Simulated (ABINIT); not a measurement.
MoN2

Input file:

```
# Datasets: ground state, then fixed potential
ndtset 2

# Pseudopotentials
pp_dirpath "./"
pseudos "Mo.GGA_PBE-JTH.xml, N.GGA_PBE-JTH.xml"

# Structure
acell 3*1.0
rprim
    10.1378269689    -3.5319056858     0.0000000000
    10.1378269689     3.5319056858     0.0000000000
    -2.9966558788     0.0000000000     7.3192966745
ntypat 2
znucl 42 7
natom 6
typat 1 1 2 2 2 2
xcart
    11.5844564932     0.0000000000     2.2531942462
     5.6945415657     0.0000000000     5.0661024284
     9.3292456634     0.0000000000     6.1841615919
     7.9497523955     0.0000000000     1.1351350827
    15.2301024737     0.0000000000     4.0734081783
     2.0488955852     0.0000000000     3.2458884963
chkprim 0
chksymtnons 0
tolsym 1.0e-6

# Plane-wave basis
ecut 26.0
pawecutdg 48.0
pawxcdev 0

# Exchange and correlation
ixc 11

# Bands and occupations
occopt 3
tsmear 0.05 eV

# SCF cycle
nstep 100

# Output
iomode 3
prtwf 0
prteig 0
prtebands 0
prtden1 1
prtvha1 1
prtvclmb1 1
prtpot1 1

# Dataset 1
kptopt1 1
ngkpt1 8 8 7
nshiftk1 1
shiftk1 0.0 0.0 0.0
nband1 29
tolvrs1 1.0e-9

# Dataset 2: bands along X-G-Y
iscf2 -2
getden2 1
nband2 35
nbdbuf2 4
tolwfr2 1.0e-11
kptopt2 -2
ndivsm2 8
prteig2 1
kptbounds2
     0.0000000000     0.5000000000     0.0000000000
     0.0000000000     0.0000000000     0.0000000000
     0.0000000000     0.0000000000    -0.5000000000
```

Run with:

```sh
mpirun --bind-to none -np 4 abinit run.abi > log 2>&1
```

Below, planes, directions and counts refer to the conventional cell (a = 10.73 Å, b = 3.74 Å, c = 4.19 Å, α = 90.00°, β = 112.27°, γ = 90.00°).

Space group C2/m; a structure from a database of computed crystals, not necessarily the ambient phase; not relaxed (largest force 0.3 eV/Å); computed pressure about −4 GPa in this cell.

All numbers below come from Kohn-Sham DFT of a periodic cell, PBE, JTH PAW PBE v2.0 in ABINIT 10.8.3.

Q: Predict the valence pseudo-density between the atoms.

A: Mo–N (1.84 Å): ρ is about 1.4 e/Å³ halfway.
Mo–N (2.01 Å): ρ at the midpoint is about 0.88 e/Å³.

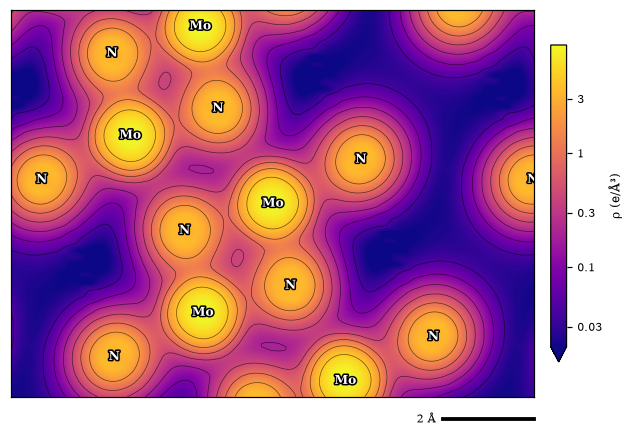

Computed valence pseudo-density on the (010) plane of the conventional cell. 

Time and hardware: the PBE band structure behind this (6 atoms in its input) took 3.6 min of wall time on 4 MPI ranks of Intel Xeon 6975P-C (Granite Rapids). The host was shared, so the time is rough.
